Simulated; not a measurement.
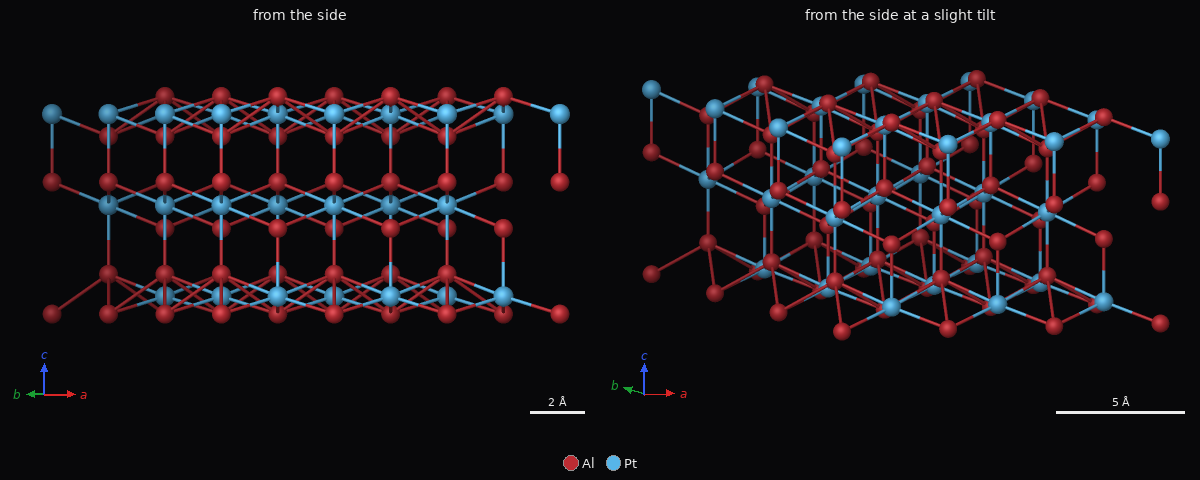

A ball-and-stick picture of a periodic slab, seen from the side and from the side at a slight tilt. The surface normal points up in side views; the vacuum is left out. 3×3 cells are drawn in the plane, with atoms at the edges repeated.

The cell holds 6 Al, 3 Pt. The slab was cut from bulk Al2Pt (Fm-3m).

Q: What do the upper and lower surfaces expose?

A: The top face ends in Al, the bottom face in Al. The two faces are alike.

Q: How thick is it?

A: About 8 Å from the lowest to the highest atom.

Q: What is the order of the atomic planes, starting from the top?

A: Nine planes: Al / Pt / Al / Al / Pt / Al / Al / Pt / Al.

Q: Name the surface by its Miller indices.

A: (1 1 1).

Results below were computed with DFT PBE, scalar-relativistic, plane waves, PAW; the settings were an energy cutoff of 420 eV, a 9×9×1 sampling of the Brillouin zone, Gaussian smearing of 0.1 eV, no spin polarisation.

Q: What work functions does the calculation give?

A: 4.19 eV on both faces.

The model was built from a structure based on an entry of the Crystallography Open Database, from which, or from its relaxed cell, a slab was cut. The atoms were relaxed in a fixed cell with DFT PBE, scalar-relativistic, plane waves, PAW.

Run time: the PBE relaxation behind this (9 atoms in its input) needed 41 s (wall time) on 2 threads of Arm Neoverse V2, with a peak memory of 0.6 GiB. The command was `dft run input.yaml --threads 2 --pin off --max-ram 4096MiB --backend cpu --events-out ev --progress --plain --runs-dir out`. The host was shared, and the program was a development build.
